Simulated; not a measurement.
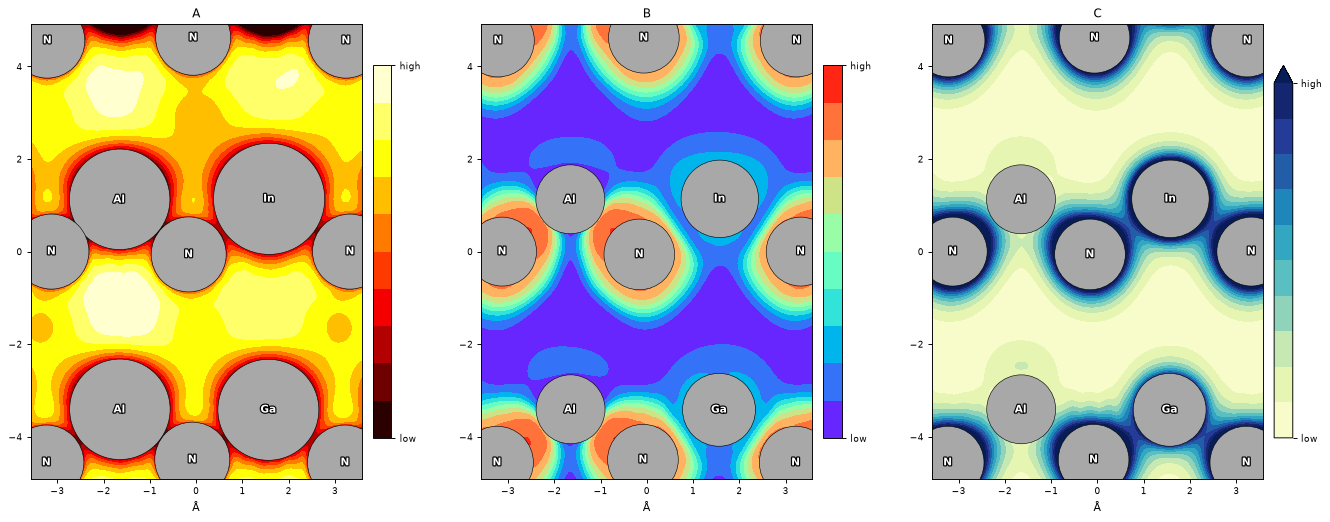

Al2InGaN4: 3 fields on the (011) plane of the calculation cell, with unlabelled colour scales. Grey discs cover the atomic cores.

Space group Amm2; a cell that goes back to a database of computed crystals (as listed there, or changed since), not necessarily the ambient phase.

These are results of an electronic-structure code, DFT r2SCAN, scalar-relativistic, plane waves, PAW, not measurements.

Question: Match the panels to the quantities (electron localisation function, electrostatic potential energy of an electron and valence pseudo-density).

Answer: Panel A: electrostatic potential energy of an electron (low next to the atoms, rising into the space between them). Panel B: electron localisation function. Panel C: valence pseudo-density.

Cost: the r2SCAN cell relaxation behind this (16 atoms in its input) needed 5 min of wall time on 2 threads of Intel Xeon 6975P-C (Granite Rapids), with a peak memory of 1.2 GiB. The host was shared with other jobs. The program was a development build.
